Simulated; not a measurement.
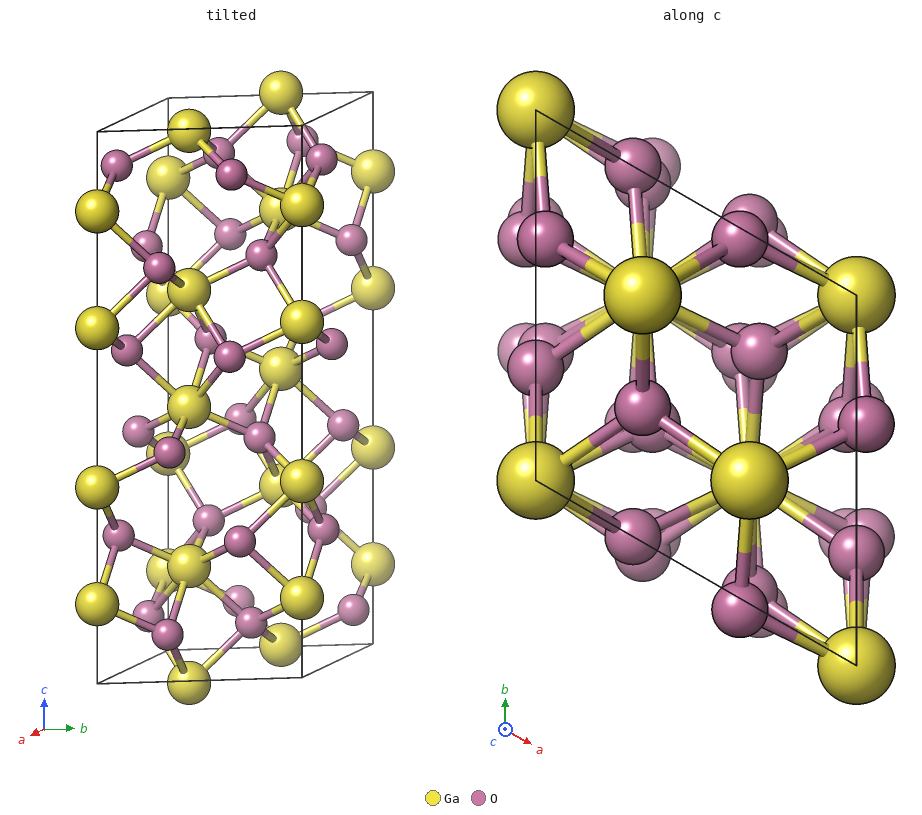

View slightly off an axis and along the c axis, drawn as a ball-and-stick model. Atoms at the boundary of the conventional unit cell (the box) are drawn once for each face, edge or corner they touch.

Describe the arrangement of the atoms.

The structure is one of Ga₂O₃. The structure has R-3c (No. 167) symmetry and a rhombohedral (trigonal R) lattice. The prototype is corundum. With Z = 6, the cell contains 12 Ga, 18 O. Ga bonds to six O in a distorted octahedral arrangement. Each O is bonded to four Ga. The bonds build a three-dimensional framework.

Origin of the cell: a structure as deposited in the Crystallography Open Database. A relaxation with DFT PBE, scalar-relativistic, plane waves, PAW gave the geometry drawn.

The PBE cell relaxation behind this (10 atoms in its input) took 21 s of wall time on one thread of Intel Xeon Platinum 8259CL (Skylake/Cascade Lake), with a peak memory of 0.51 GiB. The host was shared with other jobs. The program was a development build.
